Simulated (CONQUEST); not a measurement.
Density-of-states run, with input and output: YTl

System: YTl (2 atoms in the cell).
Method: Kohn-Sham DFT of a periodic cell, B86bPBE, PseudoDojo NC PBE, no spin polarisation (CONQUEST 1.3).

The structure derives from an entry of the Crystallography Open Database. It belongs to a series of runs on one base structure; here: atoms moved at random by about 0.02 A.

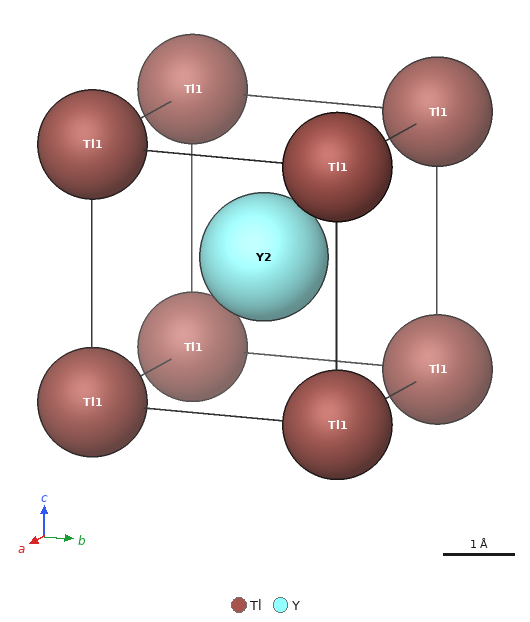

Figure 1. The input geometry (spheres-only view of the cell of the calculation, seen slightly off an axis; atoms are numbered from 1 in the order of the input).

Results in brief

| quantity | value |
| --- | --- |
| outcome | converged |
| space group (tolerance 0.01 Å) | Pm (6) |
| electrons treated | 24 |
| free energy | −2767.3401 eV |
| Fermi energy of the self-consistent step | −5.102 eV |
| gap on the k-point mesh | none (metallic) |
| hardware | 1 thread of AMD EPYC (Zen 5), 16 GiB of memory available, shared host |
| wall time | 15 s |
| peak memory | 0.37 GiB |

Settings noted for this run: atoms moved at random by about 0.02 A. Further notes kept with the run: read_and_write: Functional in input file differs to pseudopotential but proceeding: -105130 101; readDiagInfo: matrix size is a prime number 37; readDiagInfo: prime: set block_size_c = block_size_r = 1. Points of doubt noted for this run: potential of other functional. Spin–orbit coupling is left out, which matters for Tl.

The input
```
IO.Title YTl
IO.Coordinates coords.dat
IO.FractionalAtomicCoords T
IO.Iprint 2
IO.Iprint_init 1
General.NumberOfSpecies 2
General.PseudopotentialType hamann
General.FunctionalType -105130
General.DifferentFunctional T
AtomMove.TypeOfRun static
AtomMove.FullStress T
Grid.GridCutoff 100
DM.SolutionMethod diagon
Diag.MPMesh T
Diag.GammaCentred T
Diag.MPMeshX 5
Diag.MPMeshY 5
Diag.MPMeshZ 5
Diag.kT 0.00734986
minE.SCTolerance 1e-6
SC.MaxIters 100
IO.AtomChargeOutput T
IO.writeDOS T
IO.write_proj_DOS T
%block ChemicalSpeciesLabel
1 204.380 Tl
2 88.910 Y
%endblock
```

Launched with:
```bash
Conquest, then PostProcessCQ with the Process lines added to Conquest_input
```

What the program printed
```
Simulation cell dimensions:     7.0884 a0 x     7.0884 a0 x     7.0884 a0

      Atomic coordinates (a0)
         Atom         X         Y         Z  Species
            1    7.0826    0.0242    0.0273        1
            2    3.5077    3.5254    3.5647        2

WARNING: matrix size is a prime number      37

WARNING: prime: set block_size_c = block_size_r = 1

         Monkhorst-Pack mesh:   5 x   5 x   5 gamma-centred
        This calculation includes non-local pseudopotentials,
         with a maximum core radius of      8.94382930

    Job title: YTl
    Job to be run: static calculation

    Ground state search:
      Support functions represented with PAO basis
      1:1 PAO to SF mapping
      Non-spin-polarised electrons
      Solving for the K matrix using diagonalisation
      Using Fermi-Dirac smearing

    Integration grid size:     32 x   32 x   32

    Integration grid spacing:  0.222 a0 x 0.222 a0 x 0.222 a0

    Number of species:  2
    --------------------------------------------------------
    |   #  mass (au)  Charge (e)  SF Rad (a0)  NSF  Label  |
    --------------------------------------------------------
    |   1    204.380      13.000        8.639   18  Tl     |
    |   2     88.910      11.000        9.303   19  Y      |
    --------------------------------------------------------
          SCF tolerance:                 0.00000100
          SCF iterations:               100

    LibXC version:  6. 2. 2
    Using the GGA functional Becke 86 with modified gradient correction
    Using the GGA functional Perdew, Burke & Ernzerhof

           radial cut-off to be used is taken to be max PAO cut-off radius for this species:    8.398695

           greatest ang. mom. for making density from PAOs:  2

           radial cut-off to be used is taken to be max PAO cut-off radius for this species:    8.943829

           greatest ang. mom. for making density from PAOs:  2
    Minimum blocs/proc is      512. Maximum blocs/proc is      512
    set_atom_dens: In set_atomic_density, electrons :      24.000000000000
 matrix_size & matrix_size_padH =           37          37

    Screened ion int: energy:     -74.873347870058 Ha

    new_SC_potl: Starting.  Tolerance:  0.10000E-05

    PulayMixSC: Starting Pulay mixing, A_up =  0.500 A_dn =  0.500
    PulayMixSC: Spin non-polarised calculation.
          Harris-Foulkes Energy            :      -101.701611627356414 Ha
          GroundState Energy (E-(1/2)TS)   :      -101.704885024835775 Ha
          Free Energy (E-TS)               :      -101.708158422315137 Ha
          DFT Total Energy                 :      -101.682575047065654 Ha
          Total number of electrons        :        24.000000000000114
    PulayMixSC: Pulay iteration     1 residual:              0.26858E-02
          Harris-Foulkes Energy            :      -101.691782132446093 Ha
          GroundState Energy (E-(1/2)TS)   :      -101.694946850760545 Ha
          Free Energy (E-TS)               :      -101.698111569074996 Ha
          DFT Total Energy                 :      -101.691223175805888 Ha
          Total number of electrons        :        24.000031705138589
    PulayMixSC: Pulay iteration     2 residual:              0.51261E-03
          Harris-Foulkes Energy            :      -101.691239018938049 Ha
          GroundState Energy (E-(1/2)TS)   :      -101.694554436093128 Ha
          Free Energy (E-TS)               :      -101.697869853248207 Ha
          DFT Total Energy                 :      -101.691215054421903 Ha
          Total number of electrons        :        24.000046832153142
    PulayMixSC: Pulay iteration     3 residual:              0.19304E-03
          Harris-Foulkes Energy            :      -101.691304901836588 Ha
          GroundState Energy (E-(1/2)TS)   :      -101.694586822435909 Ha
          Free Energy (E-TS)               :      -101.697868743035229 Ha
          DFT Total Energy                 :      -101.691306646108004 Ha
          Total number of electrons        :        24.000053472364232
    PulayMixSC: Pulay iteration     4 residual:              0.86528E-04
          Harris-Foulkes Energy            :      -101.691295573346096 Ha
          GroundState Energy (E-(1/2)TS)   :      -101.694583529701646 Ha
          Free Energy (E-TS)               :      -101.697871486057210 Ha
          DFT Total Energy                 :      -101.691295553379405 Ha
          Total number of electrons        :        24.000061103540805
    PulayMixSC: Pulay iteration     5 residual:              0.27601E-05
          Harris-Foulkes Energy            :      -101.691294788368893 Ha
          GroundState Energy (E-(1/2)TS)   :      -101.694583058394173 Ha
          Free Energy (E-TS)               :      -101.697871328419467 Ha
          DFT Total Energy                 :      -101.691294780031825 Ha
          Total number of electrons        :        24.000059874306931
    PulayMixSC: Pulay iteration     6 residual:              0.16465E-05
          Harris-Foulkes Energy            :      -101.691295103007278 Ha
          GroundState Energy (E-(1/2)TS)   :      -101.694583232814736 Ha
          Free Energy (E-TS)               :      -101.697871362622209 Ha
          DFT Total Energy                 :      -101.691295103005444 Ha
          Total number of electrons        :        24.000059347704791
    PulayMixSC: Pulay iteration     7 residual:              0.58187E-07
    PulayMixSC: Reached SCF tolerance of  0.58187E-07 after      7 iterations
      | Number of electrons      =        24.000059
      |* band energy as 2Tr[K.H] =       -17.700104297912766 Ha
      |  screened ion-ion energy =       -74.873347870058339 Ha
      |  Ha correction           =         0.652697718160733 Ha
      |  XC correction           =        -9.770540560958750 Ha
      | GS Energy as E-(1/2)TS   =      -101.694583232814736 Ha
      | Free Energy as E-TS      =      -101.697871362622209 Ha
      |* Harris-Foulkes energy   =      -101.691295103007278 Ha
      |* DFT total energy        =      -101.691295103005444 Ha
      |  estimated accuracy      =        -0.000000000001833 Ha
    get_E_and_F: Change in energy during last step of electronic optimisation: -0.31464E-06

    BIBLIOGRAPHY: Please consider citing the following references in the conquest.bib file

    CONQUEST:         Bowler2002pt, Miyazaki2004, Nakata2020
    Basis:            Bowler2019
    DM:               Bowler:2006xr
    Pseudopotentials: Hamann2013, Bowler2019
    XC references from LibXC:
      A. D. Becke.,  J. Chem. Phys. 84, 4524 (1986)
      J. P. Perdew, K. Burke, and M. Ernzerhof.,  Phys. Rev. Lett. 77, 3865 (1996)

    Warnings written to file Conquest_warnings; please check
```

File coords.dat
```
    7.0883626935     0.0000000000     0.0000000000
    0.0000000000     7.0883626935     0.0000000000
    0.0000000000     0.0000000000     7.0883626935
2
  0.9991810000   0.0034090000   0.0038500000 1 T T T
  0.4948490000   0.4973450000   0.5028980000 2 T T T
```

File PostProcessCQ.log
```
CONQUEST charge density conversion and STM image simulation

D. R. Bowler (UCL) and A. Nakata (NIMS)

  Creating projected density of states (pDOS); also generating DOS

  Calculating density of states (DOS)
    Reading k-points from eigenvalues file, not setting from input file
    Fermi level:     -0.18749 Ha   (=    -5.102 eV)
  Reading bands between   -0.100E+13Ha and    0.100E+13Ha
  Bands     1 to    37 were written out by CONQUEST
  DOS lower limit set by user:     -0.98750 Ha
  DOS upper limit set by user:      0.31250 Ha
  Sigma set by user:     0.002000 Ha
  Dividing DOS into   301 bins of width     0.004387 Ha
 iDOS_low is    4.0000000000000027
  DOS between      -0.996 Ha and Ef integrates to       15.989 electrons
  DOS between      -0.996 Ha and       0.321 Ha integrates to       35.274 electrons

  Calculating projected density of states (DOS)
    Resolving in l
    Producing pDOS for all atoms in cell
  Opening block file: hilbert_make_blk.dat
  Original run on        1 processors
  Results of integrating pDOS between      -0.996 and       0.321 Ha (electrons per atom).
       Atom       Total        l=0        l=1        l=2
          1      13.185      1.415      1.775      9.995
          2       2.803      0.185      0.577      2.042
  Integrated pDOS:      15.989 electrons
```

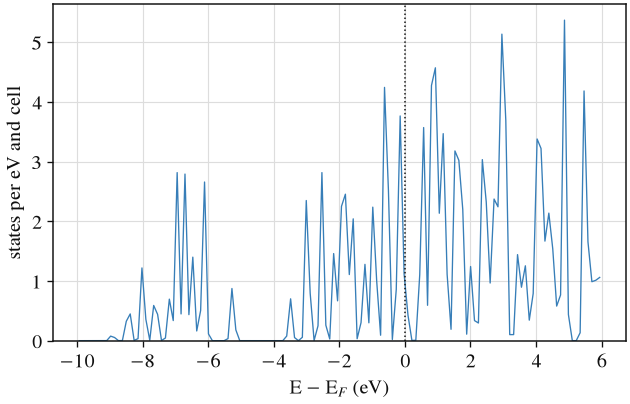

Figure 2. Density of states from the levels on the mesh of the run, whose fine structure reflects that mesh, with energies from the Fermi level of the run. At the top of the window the curve may fall because the computed bands end.

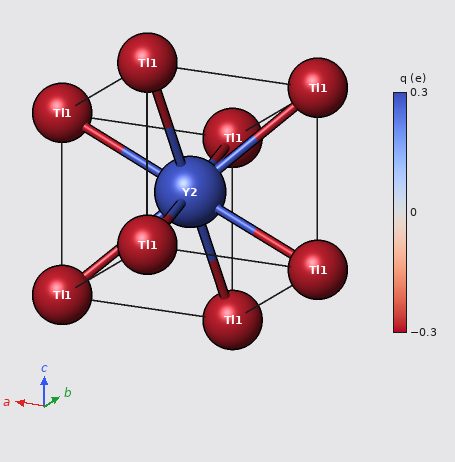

Figure 3. Mulliken charges, as the colour of each atom (ball-and-stick view of the cell of the calculation, seen at an oblique angle; atoms are numbered from 1 in the order of the input). By element: Tl −0.28 and Y +0.28 e.
